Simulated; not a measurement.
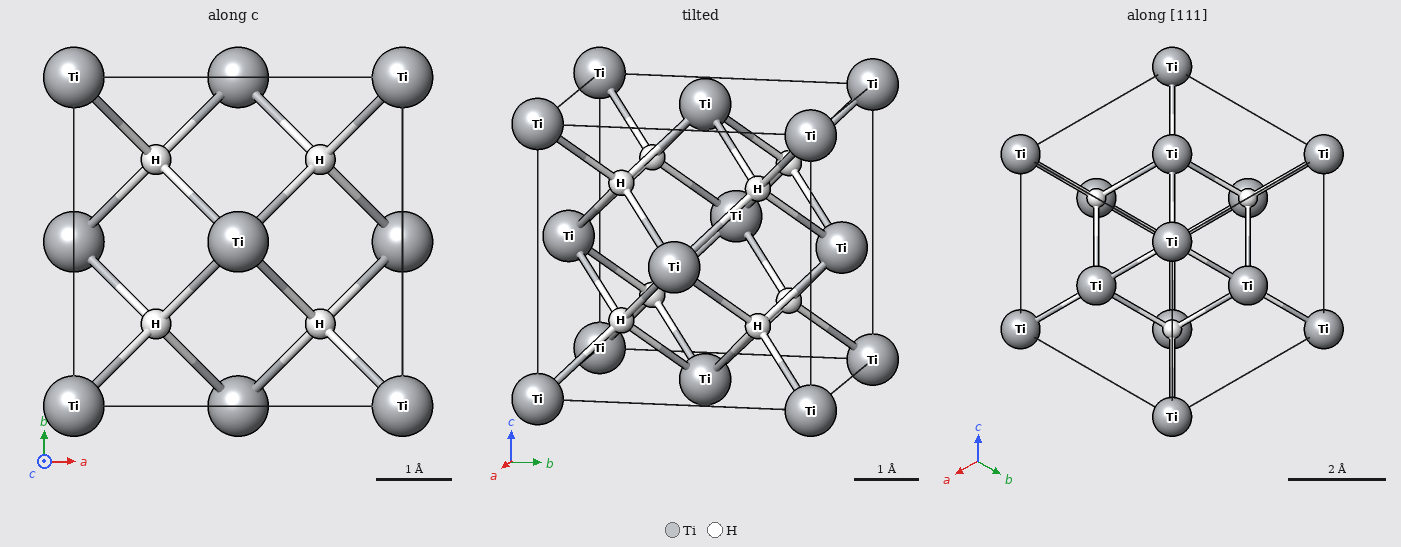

We look at a ball-and-stick model of the crystal along the c axis, slightly off an axis and along [111]. Lines trace the edges of the conventional unit cell.

What ratio of elements does the structure have?

TiH2. The cell holds 4 Ti, 8 H, counting shared atoms by their share.

Identify the Bravais lattice.

Face-centred cubic.

Determine the space group.

Fm-3m (No. 225), with Ti on 4a and H on 8c.

To which structure type does it belong?

Fluorite (CaF₂ type).

What are the neighbours of H?

Four Ti in a tetrahedral arrangement at about 1.9 Å.

What is the topology of the bonding, in broad terms?

The bonds build a three-dimensional framework.

The structure was taken from a structure listed in the Materials Project. Relaxation method: DFT PBE, scalar-relativistic, plane waves, PAW.

Cost: a run of the PBE cell relaxation behind this (3 atoms in its input) took 12 s (wall time) on one thread (processor not recorded). The program was a development build.
